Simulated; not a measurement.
## C: geometry relaxation

The run: geometry relaxation of C (R-3m, 2 atoms in the cell). Method and program: DFT, PBE, dispersion d3bj, paw_fr, spin-orbit coupling.

The structure derives from an entry of the Crystallography Open Database. The run did not end well.

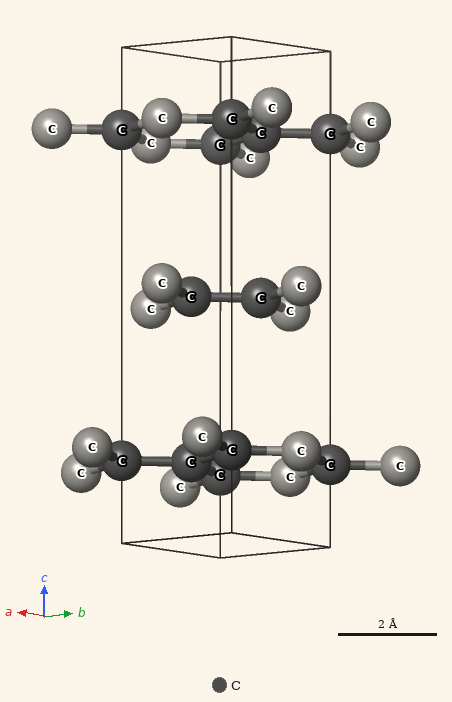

**Figure 1.** The starting structure (ball-and-stick view of the cell 3 times as large as that of the calculation, set on its symmetry axes, seen at an oblique angle; neighbours outside the cell are drawn fainter). Near neighbours in the crystal (not all of them lie inside the picture): C has 3 C at 1.44 Å.

Outcome

```json
{"quantity": "outcome", "value": "stopped at the time limit"}
{"quantity": "space group (tolerance 0.01 Å)", "value": "R-3m (166)"}
{"quantity": "hardware", "value": "1 thread of Intel Xeon (Granite Rapids), 64 GiB of memory available, shared host"}
{"quantity": "wall time", "value": "55 s"}
{"quantity": "peak memory", "value": "1.3 GiB"}
```

Diagnosis

Settings noted for this run: hamiltonian.pseudopotentials set to {"kind": "paw_fr"}; magnetization set to {"noncollinear": true, "spin_orbit": true}; relax.f_tol set to 0.05 (from 0.01); relax.max_displacement set to 0.3; crystal.symmetry set to {"detect": false}. The run was cut off by its time limit, so the output is incomplete.

The input
```yaml
crystal:
  lattice:
    - [1.2452690068, 0.7189563963, 3.4771846632]
    - [-1.2452690068, 0.7189563963, 3.4771846632]
    - [0.0, -1.4379127926, 3.4771846632]
  atoms:
    - { symbol: C, position: [0.8333982387, 0.8333982387, 0.8333982387] }
    - { symbol: C, position: [0.1666017613, 0.1666017613, 0.1666017613] }
  symmetry: { detect: false }
basis:
  ecutwfc: 420
kpoints:
  mp_grid: { grid: [12, 12, 12] }
hamiltonian:
  xc: pbe
  dispersion: d3bj
  pseudopotentials: { kind: paw_fr }
scf:
  occupations: { method: gaussian, width: 0.02 }
output:
  forces: true
  eigenvalues: true
  stress: true
relax:
  adjacent_minimum: "off"
  f_tol: 0.05
  max_steps: 30
  cell: { stress_tol: 0.1, fix: [volume] }
  max_displacement: 0.3
magnetization:
  noncollinear: true
  spin_orbit: true
```

Run as:
```bash
dft run input.yaml --threads 1 --pin off --max-ram 2560MiB --backend cpu --events-out ev --progress --plain --runs-dir out
```

Log
```
basis.fft_grid_basis auto: the FFT boxes are laid along the combinations [[1, 0, -1], [0, 1, -1], [0, 0, 1]] of the cell's own vectors, 2.491, 2.491 and 3.763 Å long. The dense box has 18×18×27 points. Along the cell's own vectors, as sized, it would have 27×27×27, 2.25 times as many. Of the 12 symmetry operations that the crystal satisfies within crystal.symmetry.tolerance (time reversal apart; of a slab, those that keep its plane) the dense box along the cell's own vectors carries 12, and the one as laid loses 8 of those. basis.fft_grid_basis: typed keeps the cell's own vectors: state it where this run's energies or levels are differenced outside the engine with another run's, or held beside a run that keeps those vectors.
the start keeps a symmetry that the run doesn't impose, so 2 atoms are moved at random by 1.00e-2 Å, to let the relaxation leave a saddle point. relax.escape_saddle: false keeps them in place
Engine: dft, x86_64-unknown-linux-gnu
Pseudopotentials: kind: paw_fr
Pseudopotential: C, paw_fr, valence charge 4, recommended cutoff 420 eV (normal), C.paw#standard-fr
Functional definition: PBE
  parameter kappa = 0.804
  parameter beta = 0.06672455060314922
  exchange = pbe_x(kappa = kappa, mu = beta*pi^2/3)
  correlation = pbe_c(beta = beta)
non-collinear run that drives no moment, with spin-orbit: no starting moment large enough to seed its density (crystal.atoms[].spin), no starting occupations that ask for one, no magnetisation constraint and no magnetic field, so the semilocal B_xc is pinned to zero
Crystal: 2 atoms, lattice volume = 18.679 Å³
Basis set: ecut = 420 eV, 359 PW (Γ), FFT grids on a1−a3, a2−a3, a3, exchange–correlation on 36×36×54 points (8 copies of the dense FFT grid, shifted against one another)
Bands: 16, of which v1, the nominal top of the filled ones, is band 8 counted from 1 (7 counted from 0)
Symmetry: 1 space group operations
k-points: 1728
Projection manifold: j_resolved (fully-relativistic pseudo-atomic orbitals)
Non-local potential: C, projectors of the file, l = 0: 2, l = 1: 4, l = 2: 2
PAW form: soft (Blöchl's): semilocal exchange-correlation on the pseudo side does not see the compensation charge
PAW one-centre angular grid: C, 110 points (default); XC on 64 Gauss nodes
Initial density: superposition of atomic densities (chi_scale 0.1, normalization cell)
Initial wavefunctions: pseudopotential atomic-orbital guess
Functional: x = pbe(κ = 0.804, μ = 0.2195149727645171), c = pbe(β = 0.06672455060314922)
SCF iter   1: F=—  HF=-503.082492 eV  |F-HF|=—  |Δ(HF+E_count)|=         —  Δρ=1.21e-1  dr2=2.40e0  dr2_m=1.46e-12 (ungated)  ethr=3.10e-3  |M|=5.89e-9 ∫|m|=1.78e-6 μB  |m|>n=0.0e0 m-floor=0.0e0 τ_xc=0.0e0  β_m=0.30  ⟨swp⟩=6.2  Hψ=174774  notcnv=0
preconditioner: auto → none  [insulator: Δε(μ)=0.161 eV  Ē_g=18.778 eV  σ=0.020 eV  W_gap=1.00  n_scr=2 (ndim 8)  ℏωp=24.3 eV  f_vac=0.000  D(μ)=0.00/eV (n_scr^D=0)  ε∞_Penn≈2.7]
SCF iter   2: F=—  HF=-502.414147 eV  |F-HF|=—  |Δ(HF+E_count)|=   6.68e-1  Δρ=7.40e-2  dr2=7.95e-1  dr2_m=1.13e-13 (ungated)  ethr=3.10e-3  |M|=1.04e-8 ∫|m|=1.38e-7 μB  |m|>n=0.0e0 m-floor=0.0e0 τ_xc=0.0e0  β_m=0.50  ⟨swp⟩=2.4  Hψ=61718  notcnv=0  defer=5164
SCF iter   3: F=—  HF=-502.142685 eV  |F-HF|=—  |Δ(HF+E_count)|=   2.71e-1  Δρ=1.01e-2  dr2=6.28e-3  dr2_m=1.34e-13 (ungated)  ethr=3.10e-3  |M|=1.15e-8 ∫|m|=4.83e-8 μB  |m|>n=0.0e0 m-floor=0.0e0 τ_xc=0.0e0  β_m=0.72  ⟨swp⟩=2.4  Hψ=48936  notcnv=0  defer=5146
SCF iter   4: F=—  HF=-502.144517 eV  |F-HF|=—  |Δ(HF+E_count)|=   1.83e-3  Δρ=7.72e-4  dr2=1.06e-4  dr2_m=2.45e-13 (ungated)  ethr=7.85e-5  |M|=8.29e-9 ∫|m|=5.11e-8 μB  |m|>n=0.0e0 m-floor=0.0e0 τ_xc=0.0e0  β_m=0.69  ⟨swp⟩=3.0  Hψ=56191  notcnv=0  defer=4800
SCF iter   5: F=—  HF=-502.144499 eV  |F-HF|=—  |Δ(HF+E_count)|=   1.77e-5  Δρ=1.10e-4  dr2=9.57e-7  dr2_m=2.40e-14 (ungated)  ethr=1.32e-6  |M|=4.53e-9 ∫|m|=2.47e-8 μB  |m|>n=0.0e0 m-floor=0.0e0 τ_xc=0.0e0  β_m=0.82  ⟨swp⟩=2.1  Hψ=35690  notcnv=0  defer=4800
SCF iter   6: F=—  HF=-502.144500 eV  |F-HF|=—  |Δ(HF+E_count)|=   9.08e-7  Δρ=3.17e-5  dr2=1.69e-7  dr2_m=2.73e-16 (ungated)  ethr=1.25e-9  |M|=1.73e-13 ∫|m|=1.74e-10 μB  |m|>n=0.0e0 m-floor=0.0e0 τ_xc=0.0e0  β_m=0.71  ⟨swp⟩=10.6  Hψ=162459  notcnv=0
```

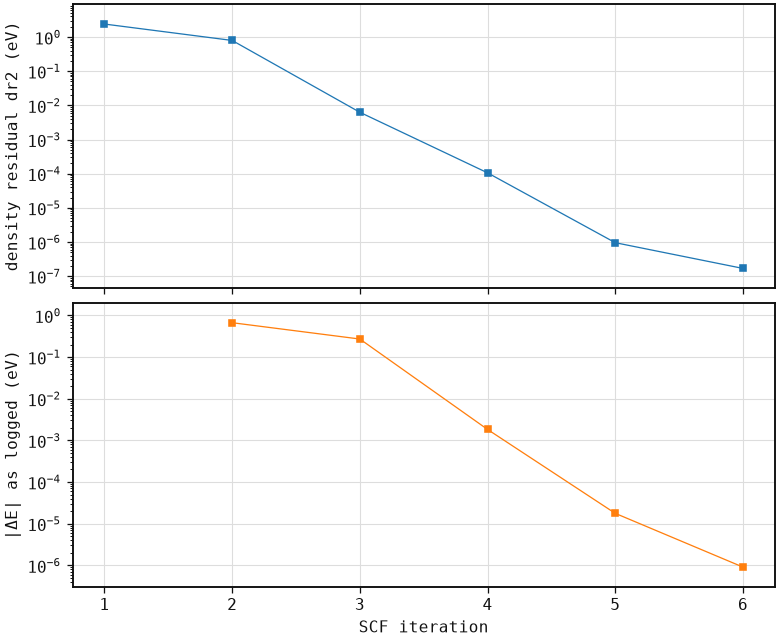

**Figure 2.** Convergence of the self-consistent field: density residual dr2 and size of the energy change against the SCF iteration. The run ended after 6 iterations.
